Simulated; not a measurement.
**Single-point calculation of Sr$_{4}$Ti$_{4}$O$_{11}$ (charge +3) (part 2 of 2)**

Sr$_{4}$Ti$_{4}$O$_{11}$ (defect cell, 19 atoms in the cell, total charge +3); DFT, PBE, plane waves, PAW, spin-polarised; cutoff 420 eV, 3×3×3 k-mesh, Gaussian smearing of 0.02 eV, collinear spins. The structure derives from a Materials Project entry.

Geometry of the input (Å; fractional positions):
```
-3.9364  3.9364  3.9364
3.9364  -3.9364  3.9364
3.9364  3.9364  -3.9364
Sr -0.0007  -0.0007  -0.0014
Sr 0.5007  0.5007  0.0014
Sr 0.5007  -0.0007  0.5000
Sr -0.0007  0.5007  0.5000
Ti 0.5166  0.5166  0.5000
Ti -0.0166  -0.0166  0.5000
Ti -0.0000  0.5000  0.0000
Ti 0.5000  0.0000  0.0000
O  0.2381  0.4817  0.2564
O  0.7747  0.0183  0.2564
O  0.7253  0.4817  0.7436
O  0.2619  0.0183  0.7436
O  0.7500  0.7500  0.5000
O  0.2500  0.7500  0.0000
O  0.7500  0.2500  0.0000
O  0.4817  0.7253  0.7436
O  0.0183  0.2619  0.7436
O  0.0183  0.7747  0.2564
O  0.4817  0.2381  0.2564
```

Output, continued:
```
--- Forces (eV/Å), atoms counted from 1 ---
  atom   1  Sr    -0.03919961    -0.03919961     0.00000000
  atom   2  Sr     0.03919961     0.03919961     0.00000000
  atom   3  Sr    -0.03919961     0.03919961     0.00000000
  atom   4  Sr     0.03919961    -0.03919961     0.00000000
  atom   5  Ti     0.00000000    -0.00000000     0.21357289
  atom   6  Ti     0.00000000     0.00000000    -0.21357289
  atom   7  Ti     0.00000000    -0.00000000     0.00000000
  atom   8  Ti     0.00000000     0.00000000     0.00000000
  atom   9  O     -0.00000000     0.00156979     0.01103712
  atom  10  O      0.00000000     0.00156979    -0.01103712
  atom  11  O      0.00000000    -0.00156979     0.01103712
  atom  12  O      0.00000000    -0.00156979    -0.01103712
  atom  13  O      0.00000000     0.00000000    -0.00000000
  atom  14  O     -0.00000000     0.00000000     0.00000000
  atom  15  O      0.00000000     0.00000000     0.00000000
  atom  16  O     -0.00156979    -0.00000000     0.01103712
  atom  17  O     -0.00156979    -0.00000000    -0.01103712
  atom  18  O      0.00156979     0.00000000    -0.01103712
  atom  19  O      0.00156979     0.00000000     0.01103712
  max |Σ_I F_I| component: 3.64e-17 eV/Å
--- Band table (eV; the first three rows and the last of 12) ---
  k-point 0 ↑: bands = ["-47.4152", "-47.4142", "-47.3185", "-47.3168", "-23.8287", "-23.7465", "-23.6608", "-23.6526", "-23.6526", "-23.6513", "-23.6513", "-23.6014", "-23.5452", "-23.5452", "-23.5400", "-23.5400", "-22.9084", "-22.8700", "-22.8700", "-22.8699", "-8.3631", "-7.9654", "-7.6215", "-7.4969", "-7.3215", "-7.2948", "-7.2948", "-7.2766", "-7.2766", "-7.1595", "-6.9291", "-5.0349", "-4.9377", "-4.9377", "-4.8988", "-4.8614", "-4.7861", "-4.7724", "-4.6686", "-4.6686", "-4.6446", "-4.6446", "-4.5826", "4.8236", "4.8389", "4.8425", "4.8445", "4.9079", "4.9079", "5.0973", "5.2290", "5.3001", "6.1907", "6.1907", "6.2487", "6.5221", "6.5221", "6.5855", "6.5855", "6.7601", "6.8281", "7.1390", "7.1965", "7.1965", "7.6318", "7.6750", "7.6750", "7.9570", "8.0248", "8.0248", "8.3013", "8.3097", "8.3097", "8.8704", "8.8704", "8.9590", "11.1421", "11.3681", "11.3681", "11.7978", "12.6252", "12.6660", "12.6660", "12.8729", "12.8729", "12.9793", "13.2671", "13.2671", "13.3046", "13.3880", "13.5392", "14.0500", "14.4799", "14.7963", "15.0030", "15.1518", "15.4216"]
  k-point 1 ↑: bands = ["-47.4152", "-47.4142", "-47.3185", "-47.3168", "-23.8304", "-23.7465", "-23.6629", "-23.6510", "-23.6465", "-23.6445", "-23.6442", "-23.6014", "-23.5574", "-23.5513", "-23.5471", "-23.5468", "-22.8923", "-22.8734", "-22.8681", "-22.8678", "-8.3871", "-7.8909", "-7.7453", "-7.5969", "-7.5466", "-7.3018", "-7.2901", "-7.1480", "-7.1101", "-7.0091", "-6.8446", "-5.0717", "-4.9569", "-4.9133", "-4.8838", "-4.8566", "-4.8230", "-4.8178", "-4.7160", "-4.6909", "-4.6822", "-4.6507", "-4.6234", "4.8436", "5.0417", "5.1162", "5.1463", "5.1979", "5.4648", "5.4669", "5.5709", "5.5857", "5.8401", "6.0584", "6.0619", "6.0865", "6.1768", "6.4763", "6.5237", "6.6891", "6.7729", "6.9853", "7.0002", "7.1556", "7.5118", "7.6542", "7.6789", "7.8012", "7.9996", "8.0793", "8.1873", "8.3078", "8.3173", "8.3396", "8.6040", "8.6649", "11.5125", "11.6660", "11.8054", "11.8665", "12.2136", "12.3454", "12.4567", "12.7344", "12.7681", "12.8021", "12.9358", "13.0914", "13.2029", "13.8876", "14.4954", "14.6096", "15.0418", "15.2158", "15.3706", "15.8427", "16.1494"]
  k-point 2 ↑: bands = ["-47.4149", "-47.4144", "-47.3184", "-47.3169", "-23.8281", "-23.7490", "-23.6539", "-23.6533", "-23.6482", "-23.6465", "-23.6457", "-23.6175", "-23.5532", "-23.5479", "-23.5454", "-23.5411", "-22.8928", "-22.8739", "-22.8681", "-22.8669", "-8.3973", "-7.9644", "-7.8043", "-7.5529", "-7.4507", "-7.2531", "-7.2004", "-7.1822", "-7.1661", "-6.9923", "-6.9036", "-5.0006", "-4.9945", "-4.9510", "-4.8936", "-4.8679", "-4.8405", "-4.7474", "-4.7165", "-4.7032", "-4.6943", "-4.6620", "-4.6065", "4.8166", "4.9763", "5.0140", "5.1281", "5.1844", "5.3457", "5.3818", "5.4703", "5.7247", "5.9828", "6.0540", "6.1678", "6.1929", "6.4188", "6.4834", "6.5099", "6.5700", "6.6353", "6.7988", "7.1380", "7.3975", "7.4025", "7.6391", "7.6935", "7.8469", "7.9091", "8.0409", "8.0711", "8.2359", "8.2387", "8.4437", "8.7112", "8.7750", "11.5954", "11.6831", "11.7417", "12.1789", "12.3063", "12.3891", "12.5573", "12.7659", "12.8071", "12.9606", "12.9975", "13.1480", "13.2631", "13.5330", "13.9155", "14.2417", "14.6379", "15.0179", "15.6891", "15.8931", "16.2895"]
  k-point 5 ↓: bands = ["-47.4376", "-47.4366", "-47.3381", "-47.3363", "-23.8479", "-23.7625", "-23.6841", "-23.6824", "-23.6773", "-23.6739", "-23.6679", "-23.6198", "-23.5754", "-23.5683", "-23.5681", "-23.5621", "-22.8827", "-22.8751", "-22.8735", "-22.8584", "-8.4154", "-8.0117", "-7.9316", "-7.5520", "-7.0404", "-7.0142", "-6.9826", "-6.9597", "-6.9282", "-6.9146", "-6.6504", "-5.1004", "-5.0999", "-5.0005", "-4.9237", "-4.8580", "-4.8332", "-4.8131", "-4.8024", "-4.7804", "-4.6844", "-4.4835", "-4.4818", "4.8442", "4.9623", "5.1041", "5.2890", "5.3873", "5.4060", "5.4989", "5.6068", "5.9383", "5.9509", "6.0611", "6.1462", "6.4234", "6.4511", "6.4592", "6.6771", "6.7305", "7.0348", "7.0504", "7.0553", "7.3897", "7.4258", "7.4808", "7.6008", "7.9760", "7.9809", "8.0846", "8.0863", "8.3194", "8.5170", "8.6163", "8.9665", "8.9840", "11.4096", "11.6216", "11.7207", "11.8011", "12.2609", "12.3751", "12.6352", "12.7438", "12.8545", "12.9275", "13.1937", "13.2473", "13.3559", "13.5159", "13.8342", "14.3664", "14.8216", "15.6902", "15.7638", "16.0154", "16.2803"]
```

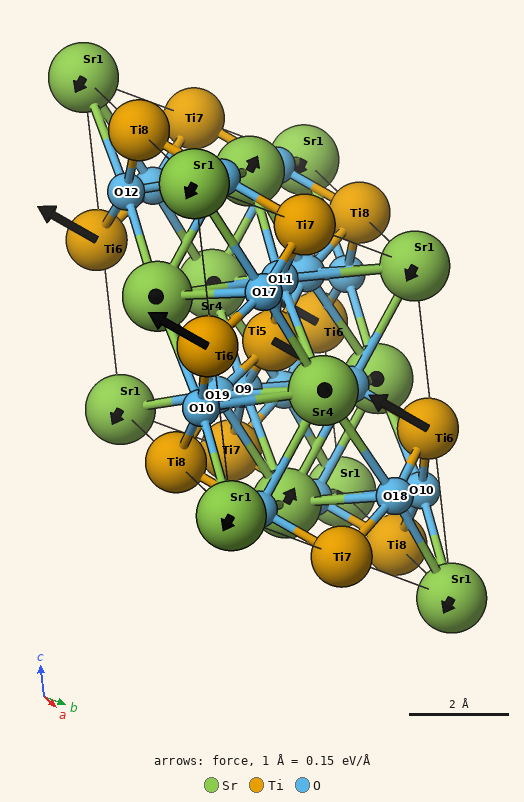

Forces on the atoms as black arrows (ball-and-stick view of the cell of the calculation, seen slightly off an axis; atoms are numbered from 1 in the order of the input); the smallest are left out. The largest act on Ti5, Ti6 (0.21 eV/Å). The geometry is not a stationary point of this energy.

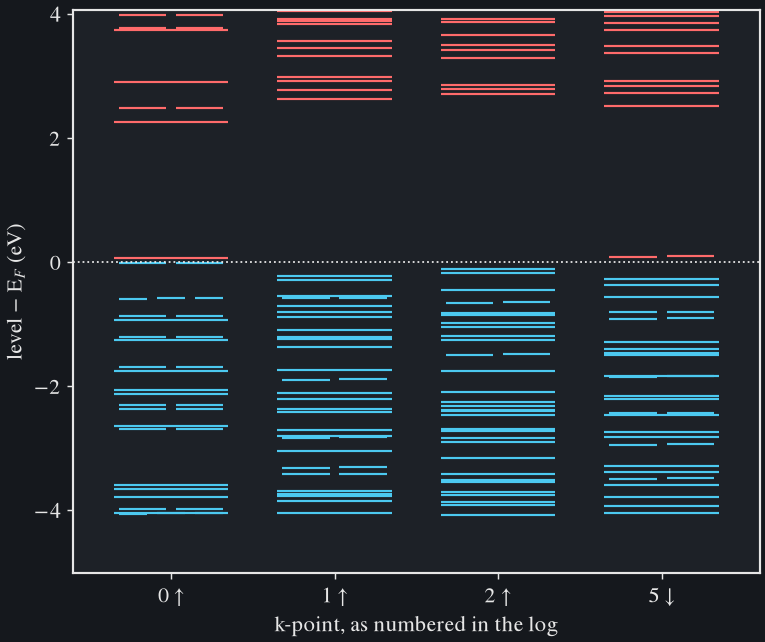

Kohn–Sham levels near the Fermi level (dotted) at the few k-points that the log prints; levels within 0.02 eV of each other stand side by side. The system is metallic on the full mesh.

Results in brief:

- outcome: converged
- electrons treated: 151
- free energy: −30479.8797 eV
- Fermi energy: 8.896 eV
- gap on the k-point mesh: none (metallic)
- net moment of the cell: 0.77 μB
- integrated absolute moment: 1.00 μB
- largest force (length of the vector): 0.214 eV/Å
- wall time: 67 s (CPU time 96 s)
- peak memory: 1.2 GiB

Notes:

Settings noted for this run: total_charge set to 3 (from 2); magnetization set to {"spin_polarized": true}.

Hardware: 8 threads of AMD EPYC (Zen 3). The host was shared, and the program was a development build.
